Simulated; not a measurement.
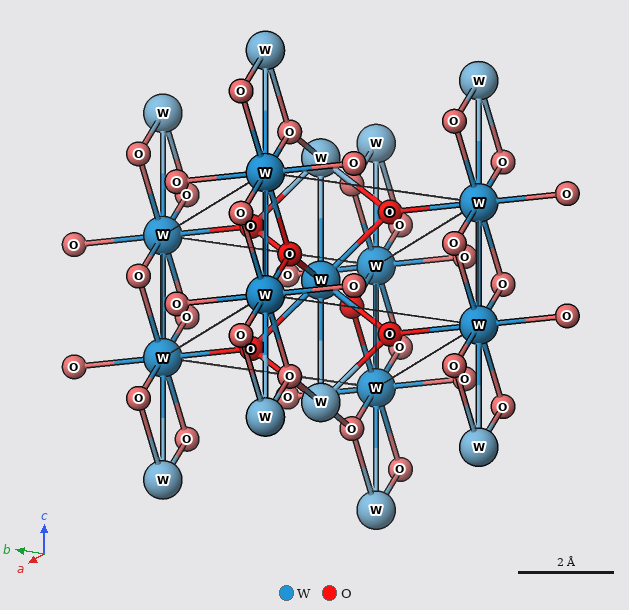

This ball-and-stick model is shown from a general direction. The lines enclose the conventional unit cell; boundary atoms appear with their images. The first bonded neighbours in the surrounding cells are also shown, in fainter colours.

The compound is WO₂. Space group P4_2/mnm (No. 136), lattice primitive tetragonal. The cell comprises 2 formula units: 2 W, 4 O. Each W atom is coordinated by six O and two W (about 2.0 to 2.1 Å to O, 2.7 Å to W). Every O atom has three W at about 2.0 to 2.1 Å as neighbours. The bonds build a three-dimensional framework.

Starting structure: a structure based on an entry of the Materials Project. Earlier steps of the study, as a rule a relaxation of our own, may have changed the cell and positions, so they can lie some per cent off the listed ones. The program was used for an electronic-structure calculation on it.

Run time: a run of the PBE single point behind this (6 atoms in its input) took 2.6 s on 2 threads of Intel Xeon 6975P-C (Granite Rapids), with a peak memory of 0.5 GiB. The host was shared with other jobs. The program was a development build.
